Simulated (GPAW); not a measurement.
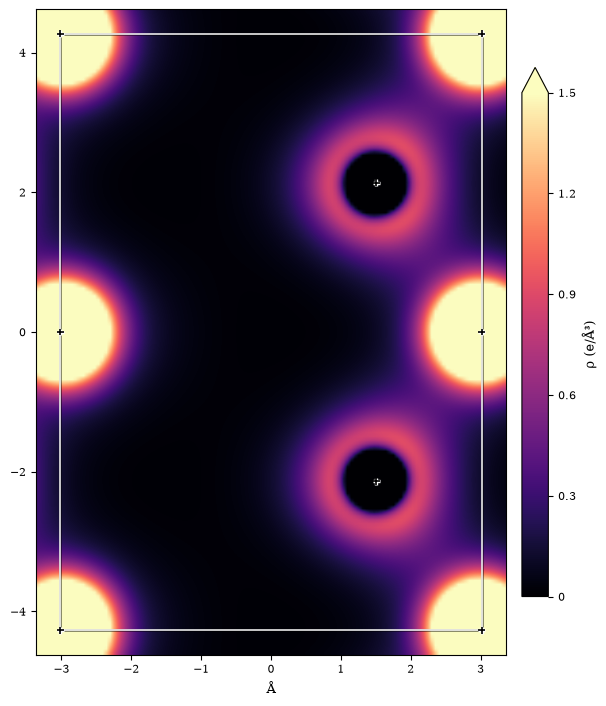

The valence pseudo-density on a plane through atoms (crosses mark nuclei in the plane).

These are results of Kohn-Sham DFT of a periodic cell, PBE, GPAW PAW data sets (gpaw-data 1.2.1) in GPAW 26.7.0, not measurements.

Candidates:
A. InAs, a = 6.04 Å, b = 6.04 Å, c = 6.04 Å, α = 90.00°, β = 90.00°, γ = 90.00°. Space group F-43m; computed pressure about 4 GPa in this cell.
B. NbB$_{2}$, a = 3.09 Å, b = 3.09 Å, c = 3.31 Å, α = 90.00°, β = 90.00°, γ = 120.00°. Space group P6/mmm; computed pressure about 5 GPa in this cell.
C. Nb, a = 3.33 Å, b = 3.33 Å, c = 3.33 Å, α = 90.00°, β = 90.00°, γ = 90.00°. Space group Im-3m; computed pressure about −3 GPa in this cell.

Question: Which candidate gave the map?

Answer: Candidate A: InAs on the (110) plane of the conventional cell, which holds In and As. In–As (2.61 Å): ρ at the midpoint is about 0.42 e/Å³.

Run times: 3 timed runs behind this (PBE single point) needed 13 to 47 s of wall time each, on one thread of Arm Neoverse N1 or Arm Neoverse V1. The hosts were shared, so the times are rough.
